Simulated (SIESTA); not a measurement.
System: TaAl₃, space group I4/mmm (No. 139).

The given structure:
```xyz
4
Lattice="-1.9206 1.9206 4.2701 1.9206 -1.9206 4.2701 1.9206 1.9206 -4.2701" Properties=species:S:1:pos:R:3 pbc="T T T"
Ta    0.0000    0.0000    4.2701
Al    1.9206    0.0000    2.1351
Al    0.0000    1.9206    2.1351
Al    0.0000    0.0000    0.0000
```

Computed with SIESTA 5.4.2: DFT in numerical atomic orbitals with pseudopotentials, no spin polarisation; energies at scaled volumes of the given cell, shape and fractions fixed, counted from the fit's minimum, third-order Birch-Murnaghan fit. Level: PBEsol.

- k mesh: 10×10×10
- occupations: Fermi–Dirac
- smearing width: 0.05 eV
- potentials: PseudoDojo 0.4 standard, converted to PSML, two zetas on semicore shells
- program settings: basis DZP, mesh cutoff 800 Ry

What does the calculation give for the energy against volume? The volume takes the values 14.81, 15.12, 15.44, 15.75, 16.07, 16.38, 16.70 Å³/atom.

A third-order Birch–Murnaghan fit gives V0 = 15.58 Å³/atom, B0 = 139 GPa and B′ = 4.2. The energy is 18.45 meV/atom at volume 14.81 Å³/atom and 30.61 meV/atom at 16.70 Å³/atom; the lowest computed point is at volume 15.44 Å³/atom (0.62 meV/atom), in a single well.

```tsv
volume (Å³/atom)	energy (meV/atom)
14.81	18.45
15.12	6.31
15.44	0.62
15.75	0.76
16.07	6.16
16.38	16.26
16.70	30.61
```

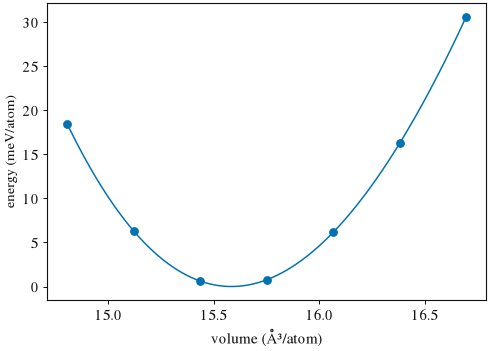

Keep in mind: mulliken charges of long orbitals; short basis over semicore shells; the atomic fractions, and in a volume scan the shape, are frozen while scaling, which makes layered, chain and framework solids too stiff.

Time and hardware: the PBEsol equation of state behind this (4 atoms in its input) took 29 min of wall time on one thread of Intel Xeon 6975P-C (Granite Rapids). The host was shared, so the time is rough.
